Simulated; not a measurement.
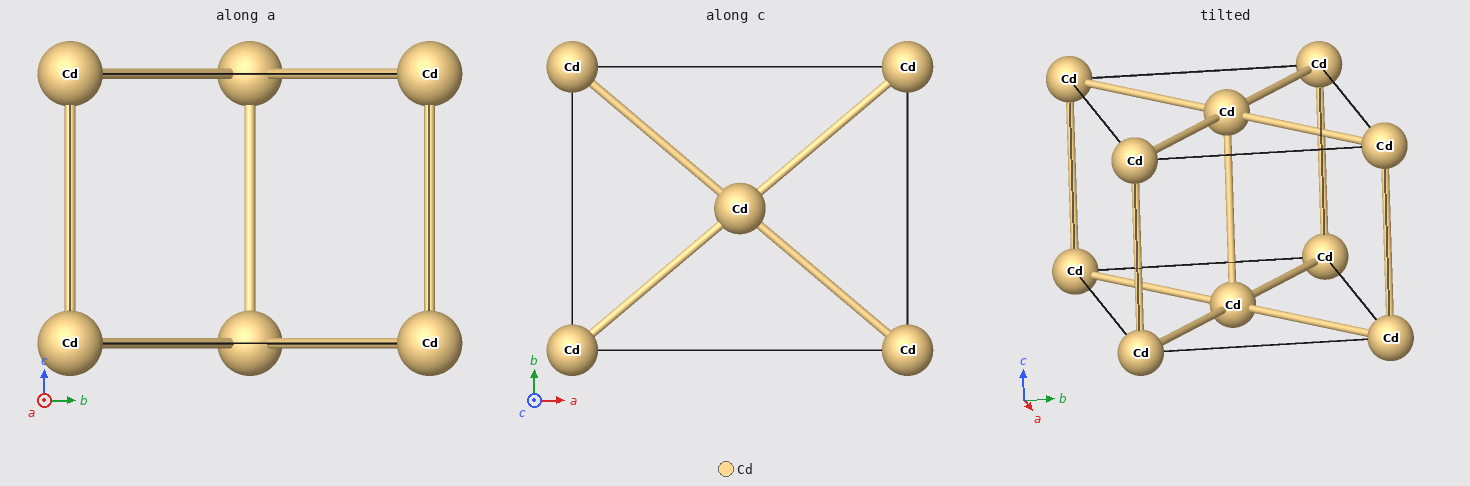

This ball-and-stick model is shown along the a axis, along the c axis and slightly off an axis. Thin lines show the conventional unit cell, with boundary atoms drawn in all their periodic places.

Bond cut-offs: Cd–Cd up to 3.51 Å (cut-off distances).

What is the cell content?

2 (cadmium), counting shared atoms by their share.

Give the crystal system and centring.

Base-centred monoclinic.

Which space group does it belong to?

C2/m (No. 12), with Cd on 2a.

Does the bonding give isolated units, chains, sheets or a framework?

The bonds build a three-dimensional framework.

The model was built from a structure listed in the Materials Project, with elements exchanged, so it need not be a known form of the compound. The cell was then strained or its atoms displaced on purpose. An electronic-structure calculation with the program was run on it.

At this level of theory the cell isn't at rest (stretched, at -5 GPa), so its distances can differ from those at equilibrium, the more so the softer the solid.

The PBEsol single point behind this took 44 s on one thread (processor not recorded). Launch command: `dft run input.yaml --threads 1 --pin off --max-ram 1331MiB --backend cpu --events-out ev --progress --plain --runs-dir out`. The program was a development build.
